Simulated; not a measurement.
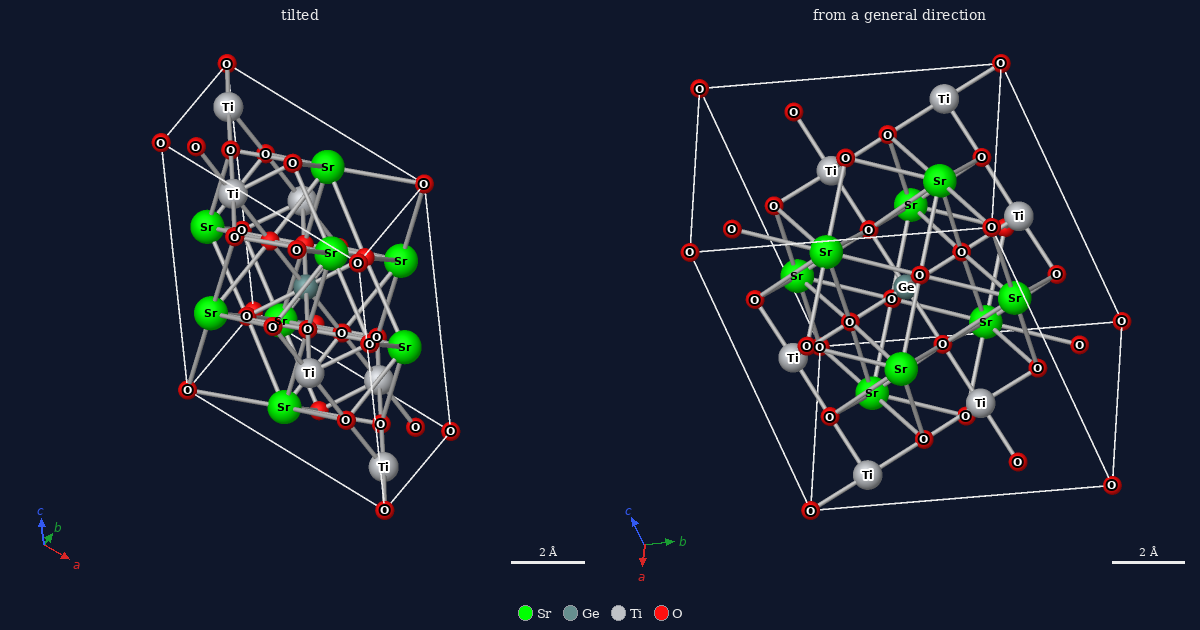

The crystal in a ball-and-stick representation, seen slightly off an axis and from a general direction. Thin lines show the supercell, with boundary atoms drawn in all their periodic places. The host is SrTiO3, in a cell of 35 sites, and the cell is neutral.

### How does this supercell depart from the perfect host?

Germanium on a titanium site (a substitutional impurity). It is bonded to six O in an octahedral arrangement at about 1.9 Å.

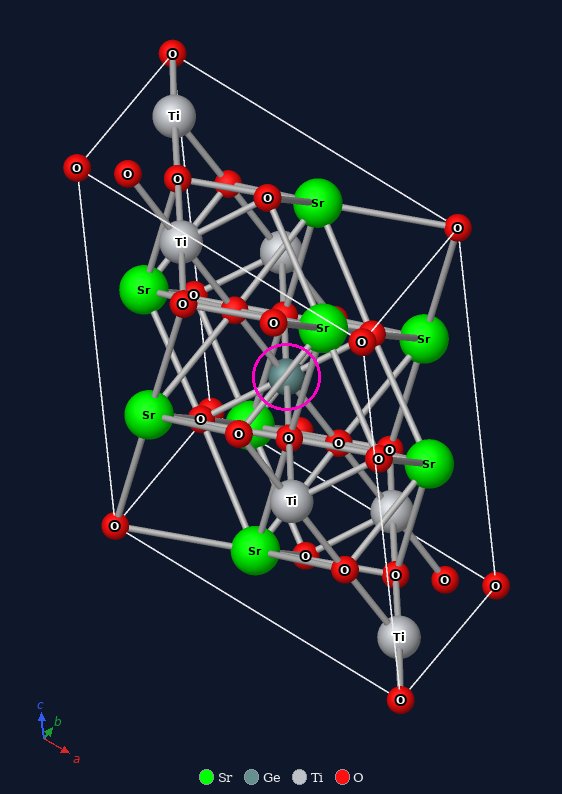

The same cell with a ring at the defect's site.

The atoms were relaxed in the host's cell with DFT PBEsol, scalar-relativistic, plane waves, PAW.

Cost: a run of the PBEsol relaxation behind this (35 atoms in its input) took 27 s of wall time on 8 threads of Arm Neoverse V2, with a peak memory of 2.2 GiB. The machine was shared with other jobs. The program was a development build.
